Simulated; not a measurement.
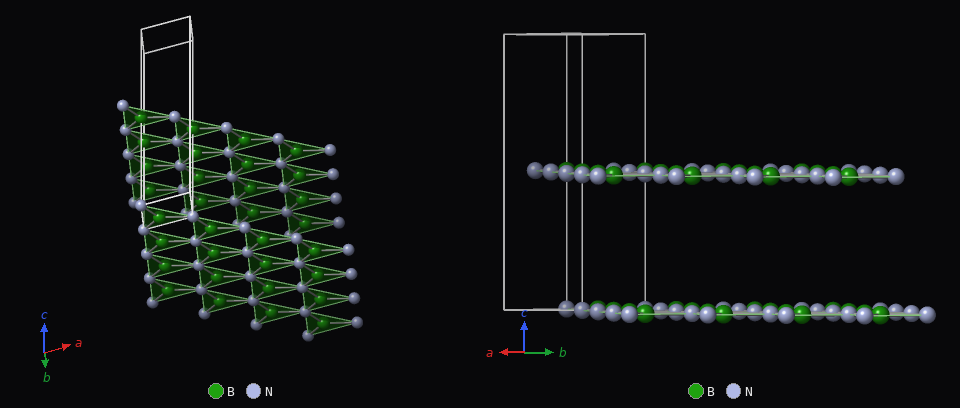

Polyhedra are drawn about B (bonds: B–N below 1.6 Å); other atoms are plain spheres. Two views of the same piece.

BN (space group P-6m2, No. 187). Coordinates: coordinates from a relaxation with the program, DFT, PAW plane waves, pbe, spin-orbit.

What figure surrounds each B atom, and what does it share with the other drawn polyhedra?

Answer. B(1b): BN3 triangle, sharing corners with six neighbours; B(1c): BN3 triangle, sharing corners with six neighbours.

How do these polyhedra hang together as a whole?

Answer. They form layers of corner-sharing triangles parallel to (001).

The run behind this (4 atoms in its input) needed 2.6 min on 2 threads of Intel Xeon Platinum 8259CL (Skylake/Cascade Lake), with a peak memory of 0.5 GiB. The host was shared, so the time is rough. The program was a development build.
